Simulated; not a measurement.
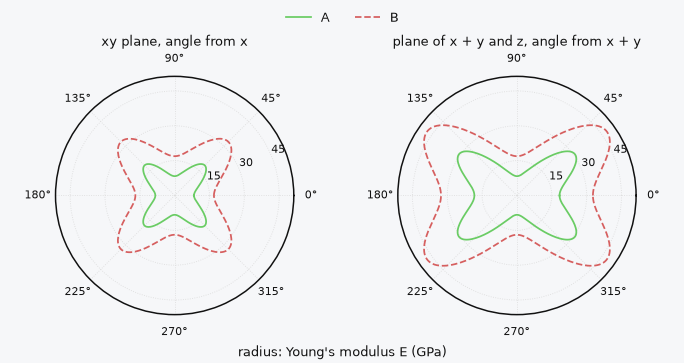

The figure compares two calculations of the directional Young's modulus. The first is for HgTe, space group F-43m (No. 216).

The given structure:
```yaml
crystal:
  lattice:
    - [0.00000, 3.15525, 3.15525]
    - [3.15525, 0.00000, 3.15525]
    - [3.15525, 3.15525, 0.00000]
  atoms:
    - { symbol: Hg, position: [0.00000, 0.00000, 0.00000] }
    - { symbol: Te, position: [0.75000, 0.75000, 0.75000] }
```

Calculation: elastic stress-strain coefficients at zero temperature from small strains of the given cell, Voigt order xx yy zz yz xz xy, Cartesian axes of the cell vectors; plane waves with PAW datasets, Γ-centred k mesh. Level: PBEsol, no spin polarisation.

wave cutoff 420 eV; k mesh 12×12×12; occupations Fermi–Dirac; smearing width 0.15 eV; ions relaxed; strain amplitude 0.005.

In the second, the cell is compressed by 7.3 % in volume, to 29.12 Å³/atom.

### Which of A and B is the second calculation, and what did the change do?

A. The bulk modulus rises from 66.3 to 93.2 GPa (+41 %), the shear modulus falls from 11.1 to 6.3 GPa (−43 %), the least Young's modulus over all directions falls from 16.9 to 8.3 GPa (−51 %) and the largest falls from 47.5 to 30.6 GPa (−36 %). The shift of the bulk modulus amounts to a pressure derivative K′ = −d ln K/d ln V of 4.49.

For both, limits of the calculation: metal sensitive to the k mesh.

Timing: of two timed runs behind this (PBEsol elastic-constant; inputs of 2 atoms), the shorter needed 2.7 min of wall time and the longer 3.1 min, on one thread of AMD EPYC 9R45 (Zen 5). Launch command: `dft run input.yaml --threads 1 --pin off --max-ram 3072MiB --backend cpu --events-out ev --progress --plain --runs-dir out`. The hosts were shared, and the program was a development build.
